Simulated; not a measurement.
Geometry relaxation of BaSr3Ti4O12 (part 2 of 2)

The same run, continued: BaSr3Ti4O12 (P4/mmm, 20 atoms in the cell); DFT PBEsol, scalar-relativistic, plane waves, PAW, no spin polarisation; cutoff 420 eV, 8×8×2 k-mesh, Gaussian smearing of 0.02 eV. The structure derives from a Materials Project entry. It belongs to a series of runs on one base structure; here: volume × 0.97, shape and atoms relaxed.

Geometry of the input (Å; fractional positions):
```
3.8719  0.0000  0.0000
0.0000  3.8719  0.0000
0.0000  0.0000  15.4857
Ba 0.0000  0.0000  0.0000
Sr 0.0000  0.0000  0.2522
Sr 0.0000  0.0000  0.5000
Sr 0.0000  0.0000  0.7478
Ti 0.5000  0.5000  0.1284
Ti 0.5000  0.5000  0.3760
Ti 0.5000  0.5000  0.6240
Ti 0.5000  0.5000  0.8716
O  0.0000  0.5000  0.1299
O  0.0000  0.5000  0.3761
O  0.0000  0.5000  0.6239
O  0.0000  0.5000  0.8701
O  0.5000  0.5000  0.0000
O  0.5000  0.5000  0.2520
O  0.5000  0.5000  0.5000
O  0.5000  0.5000  0.7480
O  0.5000  0.0000  0.1299
O  0.5000  0.0000  0.3761
O  0.5000  0.0000  0.6239
O  0.5000  0.0000  0.8701
```

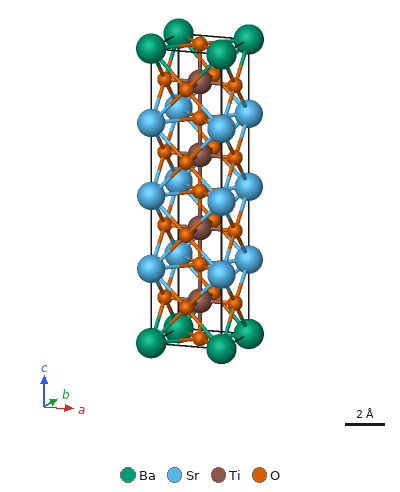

The geometry at step 2 of the log (ball-and-stick view of the cell of the calculation, seen slightly off an axis).

Log, continued:
```
relax step   4: F+E_penalty+E_count = -32999.04371207 eV  Δ(F+E_penalty+E_count) = +7.276e-11 eV  max|allowed force component| = 6.669e-3 eV/Å  Δτ_max = 0.0000 Å  P = +5.989 GPa  Ω = 232.151 Å³  fix = [volume]  reactions: volume +5.989 GPa  stress off target by 2.68e-4 GPa on what of the cell is left free  SCF on the basis re-selected at this cell (its energy is not comparable with the rows above)  (7 SCF iters)
basis re-selected at this cell: Δ(F+E_penalty+E_count) = +7.276e-11 eV, ΔP = +0.000 GPa vs the last step (what re-selecting the basis moved, of the pressure what is left beyond the Pulay correction that the steps carried, after the strain that the cell walked since its last selection, with what the two solves' SCF thresholds leave and, on support functions, any second-order correction that the steps lacked; it is no measure of the basis error at this ecutwfc). This SCF's stress stands 2.68e-4 GPa from its target on what of the cell is left free (relax.cell.stress_tol is 1.00e-1 GPa) and its largest allowed force component is 6.67e-3 eV/Å (relax.f_tol is 1.00e-2 eV/Å): within both
SCF converged after 7 iterations
Free energy (F): -32999.043712 eV
Harris-Foulkes:  -32999.043712 eV  (|F-HF|=1.89e-10)
Internal energy: -32999.043712 eV  (E = F + TS)
E sigma→0 (E₀):  -32999.043712 eV
Fermi energy:    11.528852 eV
--- Per-component energies (eV) ---
  E_band       = -663.459085
  E_kinetic    = 4122.890627
  E_local      = -9042.913149  (includes V_loc(G=0)·N_el)
  E_nonlocal   = 1262.707587
  E_hartree    = 3253.567827
  E_xc         = -1964.051212
  E_vxc        = -2256.504179  (∫ρ·V_xc dr)
  E_paw        = -18982.556100  (= ΣΔE_a)
  E_vpaw       = -1256.805410  (= ΣTr[D̂ρ^β])
  E_aug_tail   = 0.030270  (compensation charges beyond the density's cutoff)
  E_ewald      = -11650.255030
  E_core_change = 1.535468  (= ΣΔE_core)
  E_smearing   = -0.000000  (= −TS)
  E_closure    = -0.000000  (closes the sum)
  Σ components = -32999.043712   (vs F -32999.043712, Δ=0.00e0)
--- Forces (eV/Å), atoms counted from 1 ---
  atom   1  Ba     0.00000000     0.00000000     0.00000000
  atom   2  Sr    -0.00000000     0.00000000     0.00364709
  atom   3  Sr     0.00000000     0.00000000     0.00000000
  atom   4  Sr     0.00000000     0.00000000    -0.00364709
  atom   5  Ti    -0.00000000    -0.00000000     0.00666856
  atom   6  Ti    -0.00000000    -0.00000000     0.00133919
  atom   7  Ti    -0.00000000    -0.00000000    -0.00133919
  atom   8  Ti    -0.00000000    -0.00000000    -0.00666856
  atom   9  O     -0.00000000     0.00000000    -0.00206490
  atom  10  O     -0.00000000     0.00000000     0.00068040
  atom  11  O     -0.00000000     0.00000000    -0.00068040
  atom  12  O      0.00000000     0.00000000     0.00206490
  atom  13  O      0.00000000    -0.00000000    -0.00000000
  atom  14  O     -0.00000000    -0.00000000    -0.00632087
  atom  15  O      0.00000000    -0.00000000    -0.00000000
  atom  16  O     -0.00000000    -0.00000000     0.00632087
  atom  17  O      0.00000000     0.00000000    -0.00206490
  atom  18  O     -0.00000000     0.00000000     0.00068040
  atom  19  O     -0.00000000     0.00000000    -0.00068040
  atom  20  O     -0.00000000     0.00000000     0.00206490
  max |Σ_I F_I| component: 3.47e-18 eV/Å
--- Stress (GPa, compression-positive) ---
        5.988999       0.000000       0.000000
        0.000000       5.988999      -0.000000
        0.000000      -0.000000       5.989401
  P = ⅓ Tr σ = 5.9891 GPa (59.891 kbar)
--- Band table (eV; the first three rows and the last of 30) ---
  k-point 0: bands = ["-45.4281", "-45.4275", "-45.3665", "-45.3657", "-21.9715", "-21.9250", "-21.8994", "-21.8285", "-21.8285", "-21.8272", "-21.8272", "-21.8019", "-21.7868", "-21.7681", "-21.7681", "-21.7660", "-21.7660", "-21.7208", "-21.7062", "-13.9657", "-7.0584", "-6.8934", "-6.8705", "-6.7384", "-5.8322", "-5.8279", "-5.8153", "-5.7873", "-5.7637", "-5.7249", "-5.6680", "-5.3826", "-3.8765", "-3.8765", "-3.8301", "-3.8301", "-3.8202", "-3.8202", "-3.7573", "-3.4796", "-3.3112", "0.8817", "0.8817", "0.9858", "6.1716", "6.9791", "7.1412", "7.6130", "7.6130", "7.6829", "7.6829", "7.7155", "7.7155", "7.8333", "7.8333", "7.9162", "8.1201", "8.3359", "8.3359", "8.4427", "8.6665", "8.6665", "8.8205", "8.8316", "8.8316", "8.8699", "8.9667", "8.9856", "9.3256", "9.3256", "9.3380", "9.8704", "9.8704", "10.0310", "10.0310", "10.0484", "10.0484", "10.3172", "10.3281", "10.3281", "12.4669", "12.4725", "12.4725", "12.5422", "12.5769", "12.6720", "13.5743", "13.5743", "13.6444", "13.6444", "14.5624", "14.5624", "15.1514", "15.1709", "15.1750", "15.2166", "15.2293", "15.7767", "15.8717", "16.4498"]
  k-point 1: bands = ["-45.4281", "-45.4275", "-45.3665", "-45.3657", "-21.9667", "-21.9401", "-21.8842", "-21.8285", "-21.8285", "-21.8272", "-21.8272", "-21.8160", "-21.7761", "-21.7681", "-21.7681", "-21.7660", "-21.7660", "-21.7237", "-21.7049", "-13.9657", "-7.0223", "-6.9748", "-6.8386", "-6.7213", "-5.8308", "-5.8283", "-5.8180", "-5.8039", "-5.7852", "-5.7645", "-5.5284", "-5.4477", "-3.8765", "-3.8765", "-3.8302", "-3.8302", "-3.8201", "-3.8201", "-3.7435", "-3.5047", "-3.2988", "0.8817", "0.8817", "0.9859", "6.3645", "6.5112", "7.5601", "7.6058", "7.6058", "7.6810", "7.6810", "7.7171", "7.7171", "7.7684", "7.8697", "7.8697", "8.2595", "8.2595", "8.2925", "8.3978", "8.5321", "8.5781", "8.6189", "8.6189", "9.1130", "9.1130", "9.1274", "9.1351", "9.1351", "9.2327", "9.8173", "9.8542", "9.9024", "9.9024", "9.9284", "9.9284", "10.1923", "10.1923", "10.2380", "10.2380", "12.4804", "12.5079", "12.6072", "12.6625", "12.8307", "12.8307", "12.8677", "12.8677", "14.2090", "14.2090", "14.3663", "14.3663", "15.1546", "15.1703", "15.2176", "15.2290", "15.6221", "15.6716", "15.9112", "16.0983"]
  k-point 2: bands = ["-45.4278", "-45.4273", "-45.3663", "-45.3654", "-21.9623", "-21.9214", "-21.9023", "-21.8459", "-21.8408", "-21.8280", "-21.8266", "-21.8112", "-21.8016", "-21.7821", "-21.7676", "-21.7655", "-21.7443", "-21.7147", "-21.7105", "-13.9435", "-6.9654", "-6.8601", "-6.8207", "-6.7227", "-5.8252", "-5.8194", "-5.8149", "-5.7873", "-5.7583", "-5.7328", "-5.7018", "-5.4524", "-3.8681", "-3.8211", "-3.8107", "-3.7872", "-3.7871", "-3.7413", "-3.7189", "-3.4936", "-3.3444", "0.9031", "0.9200", "0.9618", "6.1589", "6.9247", "7.0086", "7.2299", "7.4955", "7.5130", "7.5591", "7.6025", "7.6713", "7.6992", "7.7882", "7.8034", "7.8790", "8.1400", "8.1830", "8.2594", "8.4555", "8.5491", "8.6544", "8.9245", "8.9701", "9.1147", "9.1305", "9.1666", "9.2093", "9.3337", "9.3416", "9.5328", "9.6571", "9.7584", "9.7675", "9.8494", "9.8650", "9.8807", "10.2108", "10.2154", "12.4974", "12.8411", "12.8473", "12.8914", "12.9267", "13.0051", "13.5894", "13.6480", "13.6592", "13.7124", "14.5642", "14.5717", "15.1832", "15.4878", "15.5117", "15.5517", "15.6468", "16.0752", "16.1695", "16.6788"]
  k-point 29: bands = ["-45.4250", "-45.4245", "-45.3635", "-45.3626", "-21.9075", "-21.9075", "-21.9057", "-21.9057", "-21.8752", "-21.8634", "-21.8474", "-21.8474", "-21.8448", "-21.8448", "-21.8176", "-21.7932", "-21.7907", "-21.7496", "-21.7479", "-13.7012", "-6.1145", "-6.0471", "-5.8738", "-5.8738", "-5.7813", "-5.7813", "-5.5381", "-5.5381", "-5.5285", "-5.5274", "-5.4393", "-5.4393", "-4.1425", "-4.0345", "-4.0345", "-3.9722", "-3.8112", "-3.7465", "-3.7465", "-3.4998", "-3.4998", "0.1865", "0.1865", "0.5089", "5.9157", "5.9467", "5.9766", "5.9830", "5.9946", "5.9983", "6.2952", "6.3023", "6.3360", "6.3462", "6.5036", "6.6247", "6.6841", "6.8049", "6.8049", "7.1517", "7.1517", "7.2102", "7.3118", "7.3118", "7.8512", "7.8512", "8.3923", "8.4004", "9.2954", "9.2954", "9.6677", "9.6677", "10.3467", "10.3467", "10.4230", "10.4230", "10.4968", "10.5014", "10.5538", "10.5886", "14.6156", "14.6156", "14.6662", "14.6662", "15.0396", "15.0714", "15.1116", "15.1116", "15.1788", "15.1788", "15.2291", "15.2624", "16.6281", "16.7856", "17.7134", "17.7178", "17.9285", "17.9285", "18.0311", "18.0311"]
--- Relaxed structure (3 steps of the walk, 3 accepted, 1 SCFs on fresh bases) ---
  F+E_penalty+E_count = -32999.04371207 eV   max|allowed force component| = 6.669e-3 eV/Å   (the final SCF, on the basis selected at the relaxed cell)
  cell:  # Å, volume = 232.1513 Å³
    - [3.8720253405870517, 1.8957902363372348e-36, 0.0]
    - [1.8957902363372348e-36, 3.8720253405870517, 0.0]
    - [0.0, 0.0, 15.4844123897936]
  atoms:
    - { symbol: Ba, position: [-1.9673218311212234e-36, -9.812321231765113e-37, 7.001312200625794e-22] }
    - { symbol: Sr, position: [4.638993453631527e-36, 1.398984413241759e-36, 0.2522408200157886] }
    - { symbol: Sr, position: [-8.015014867530911e-37, -2.525944079464287e-37, 0.5] }
    - { symbol: Sr, position: [4.5418417582675155e-36, -5.829101721840662e-38, 0.7477591799842115] }
    - { symbol: Ti, position: [0.49999999999999994, 0.49999999999999994, 0.12819574161475922] }
    - { symbol: Ti, position: [0.49999999999999994, 0.49999999999999994, 0.37600069155736204] }
    - { symbol: Ti, position: [0.49999999999999994, 0.49999999999999994, 0.6239993084426381] }
    - { symbol: Ti, position: [0.49999999999999994, 0.49999999999999994, 0.871804258385241] }
    - { symbol: O, position: [8.136454486735924e-36, 0.49999999999999994, 0.12997919271992536] }
    - { symbol: O, position: [-6.43629981786573e-36, 0.49999999999999994, 0.3760633038380341] }
    - { symbol: O, position: [-6.43629981786573e-36, 0.49999999999999994, 0.623936696161966] }
    - { symbol: O, position: [7.74784770527988e-36, 0.49999999999999994, 0.8700208072800748] }
    - { symbol: O, position: [0.49999999999999994, 0.49999999999999994, 7.001312200625794e-22] }
    - { symbol: O, position: [0.49999999999999994, 0.49999999999999994, 0.25195051983075095] }
    - { symbol: O, position: [0.49999999999999994, 0.49999999999999994, 0.5] }
    - { symbol: O, position: [0.49999999999999994, 0.49999999999999994, 0.7480494801692492] }
    - { symbol: O, position: [0.49999999999999994, 1.4475602609237644e-36, 0.12997919271992536] }
    - { symbol: O, position: [0.49999999999999994, 6.703466980116763e-37, 0.3760633038380341] }
    - { symbol: O, position: [0.49999999999999994, 6.703466980116763e-37, 0.623936696161966] }
    - { symbol: O, position: [0.49999999999999994, -1.6612939907245886e-36, 0.8700208072800748] }
```

Trajectory as extended XYZ (Å, eV, eV/Å), 4 frames, from step=1 to step=4:
```
20
Lattice="3.8719 0.0000 0.0000 0.0000 3.8719 0.0000 0.0000 0.0000 15.4857" Properties=species:S:1:pos:R:3:forces:R:3 step=1 energy=-32999.04350 pressure_GPa=6.00
Ba    0.0000    0.0000    0.0000    0.0000   0.0000   0.0000
Sr    0.0000    0.0000    3.9052    0.0000   0.0000   0.0073
Sr    0.0000    0.0000    7.7428    0.0000   0.0000   0.0000
Sr    0.0000    0.0000   11.5805    0.0000   0.0000  -0.0073
Ti    1.9359    1.9359    1.9878    0.0000   0.0000  -0.0738
Ti    1.9359    1.9359    5.8233    0.0000   0.0000  -0.0015
Ti    1.9359    1.9359    9.6624    0.0000   0.0000   0.0015
Ti    1.9359    1.9359   13.4979    0.0000   0.0000   0.0738
O     0.0000    1.9359    2.0122    0.0000   0.0000   0.0204
O     0.0000    1.9359    5.8240    0.0000   0.0000   0.0002
O     0.0000    1.9359    9.6617    0.0000   0.0000  -0.0002
O     0.0000    1.9359   13.4735    0.0000   0.0000  -0.0204
O     1.9359    1.9359    0.0000    0.0000   0.0000   0.0000
O     1.9359    1.9359    3.9023    0.0000   0.0000   0.0018
O     1.9359    1.9359    7.7428    0.0000   0.0000   0.0000
O     1.9359    1.9359   11.5834    0.0000   0.0000  -0.0018
O     1.9359    0.0000    2.0122    0.0000   0.0000   0.0204
O     1.9359    0.0000    5.8240    0.0000   0.0000   0.0002
O     1.9359    0.0000    9.6617    0.0000   0.0000  -0.0002
O     1.9359    0.0000   13.4735    0.0000   0.0000  -0.0204
20
Lattice="3.8719 0.0000 0.0000 0.0000 3.8719 0.0000 0.0000 0.0000 15.4854" Properties=species:S:1:pos:R:3:forces:R:3 step=2 energy=-32999.04364 pressure_GPa=5.99
Ba    0.0000    0.0000    0.0000    0.0000   0.0000   0.0000
Sr    0.0000    0.0000    3.9081    0.0000   0.0000  -0.0155
Sr    0.0000    0.0000    7.7427    0.0000   0.0000   0.0000
Sr    0.0000    0.0000   11.5773    0.0000   0.0000   0.0155
Ti    1.9360    1.9360    1.9867    0.0000   0.0000  -0.0312
Ti    1.9360    1.9360    5.8230    0.0000   0.0000  -0.0097
Ti    1.9360    1.9360    9.6624    0.0000   0.0000   0.0097
Ti    1.9360    1.9360   13.4986    0.0000   0.0000   0.0312
O     0.0000    1.9360    2.0140    0.0000   0.0000  -0.0006
O     0.0000    1.9360    5.8239    0.0000   0.0000   0.0021
O     0.0000    1.9360    9.6614    0.0000   0.0000  -0.0021
O     0.0000    1.9360   13.4714    0.0000   0.0000   0.0006
O     1.9360    1.9360    0.0000    0.0000   0.0000   0.0000
O     1.9360    1.9360    3.9017    0.0000   0.0000   0.0277
O     1.9360    1.9360    7.7427    0.0000   0.0000   0.0000
O     1.9360    1.9360   11.5837    0.0000   0.0000  -0.0277
O     1.9360    0.0000    2.0140    0.0000   0.0000  -0.0006
O     1.9360    0.0000    5.8239    0.0000   0.0000   0.0021
O     1.9360    0.0000    9.6614    0.0000   0.0000  -0.0021
O     1.9360    0.0000   13.4714    0.0000   0.0000   0.0006
20
Lattice="3.8720 0.0000 0.0000 0.0000 3.8720 0.0000 0.0000 0.0000 15.4844" Properties=species:S:1:pos:R:3:forces:R:3 step=3 energy=-32999.04371 pressure_GPa=5.99
Ba    0.0000    0.0000    0.0000    0.0000   0.0000   0.0000
Sr    0.0000    0.0000    3.9058    0.0000   0.0000   0.0036
Sr    0.0000    0.0000    7.7422    0.0000   0.0000   0.0000
Sr    0.0000    0.0000   11.5786    0.0000   0.0000  -0.0036
Ti    1.9360    1.9360    1.9850    0.0000   0.0000   0.0067
Ti    1.9360    1.9360    5.8221    0.0000   0.0000   0.0013
Ti    1.9360    1.9360    9.6623    0.0000   0.0000  -0.0013
Ti    1.9360    1.9360   13.4994    0.0000   0.0000  -0.0067
O     0.0000    1.9360    2.0127    0.0000   0.0000  -0.0021
O     0.0000    1.9360    5.8231    0.0000   0.0000   0.0007
O     0.0000    1.9360    9.6613    0.0000   0.0000  -0.0007
O     0.0000    1.9360   13.4718    0.0000   0.0000   0.0021
O     1.9360    1.9360    0.0000    0.0000   0.0000   0.0000
O     1.9360    1.9360    3.9013    0.0000   0.0000  -0.0063
O     1.9360    1.9360    7.7422    0.0000   0.0000   0.0000
O     1.9360    1.9360   11.5831    0.0000   0.0000   0.0063
O     1.9360    0.0000    2.0127    0.0000   0.0000  -0.0021
O     1.9360    0.0000    5.8231    0.0000   0.0000   0.0007
O     1.9360    0.0000    9.6613    0.0000   0.0000  -0.0007
O     1.9360    0.0000   13.4718    0.0000   0.0000   0.0021
20
Lattice="3.8720 0.0000 0.0000 0.0000 3.8720 0.0000 0.0000 0.0000 15.4844" Properties=species:S:1:pos:R:3:forces:R:3 step=4 energy=-32999.04371 pressure_GPa=5.99
Ba    0.0000    0.0000    0.0000    0.0000   0.0000   0.0000
Sr    0.0000    0.0000    3.9058    0.0000   0.0000   0.0036
Sr    0.0000    0.0000    7.7422    0.0000   0.0000   0.0000
Sr    0.0000    0.0000   11.5786    0.0000   0.0000  -0.0036
Ti    1.9360    1.9360    1.9850    0.0000   0.0000   0.0067
Ti    1.9360    1.9360    5.8221    0.0000   0.0000   0.0013
Ti    1.9360    1.9360    9.6623    0.0000   0.0000  -0.0013
Ti    1.9360    1.9360   13.4994    0.0000   0.0000  -0.0067
O     0.0000    1.9360    2.0127    0.0000   0.0000  -0.0021
O     0.0000    1.9360    5.8231    0.0000   0.0000   0.0007
O     0.0000    1.9360    9.6613    0.0000   0.0000  -0.0007
O     0.0000    1.9360   13.4718    0.0000   0.0000   0.0021
O     1.9360    1.9360    0.0000    0.0000   0.0000   0.0000
O     1.9360    1.9360    3.9013    0.0000   0.0000  -0.0063
O     1.9360    1.9360    7.7422    0.0000   0.0000   0.0000
O     1.9360    1.9360   11.5831    0.0000   0.0000   0.0063
O     1.9360    0.0000    2.0127    0.0000   0.0000  -0.0021
O     1.9360    0.0000    5.8231    0.0000   0.0000   0.0007
O     1.9360    0.0000    9.6613    0.0000   0.0000  -0.0007
O     1.9360    0.0000   13.4718    0.0000   0.0000   0.0021
```

Results in brief:

| quantity | value |
| --- | --- |
| outcome | converged |
| space group (tolerance 0.01 Å) | P4/mmm (123) |
| electrons treated | 160 |
| free energy | −32999.0437 eV |
| Fermi energy | 11.529 eV |
| gap on the k-point mesh | 1.88 eV |
| pressure | 5.99 GPa |
| final volume | 232.15 Å³ |
| largest force (length of the vector) at the end | 0.007 eV/Å |
| final cell | a = 3.872 Å, b = 3.872 Å, c = 15.484 Å, α = 90.00°, β = 90.00°, γ = 90.00° |
| hardware | 4 threads of Intel Xeon @ 2.50GHz (Skylake/Cascade Lake), 189 GiB of memory available, shared host |
| wall time | 1.7 min (CPU time 6.5 min) |
| peak memory | 1.2 GiB |

Remarks:

The cell is under a pressure of 6.0 GPa at this level, so it is not at its volume of zero pressure.
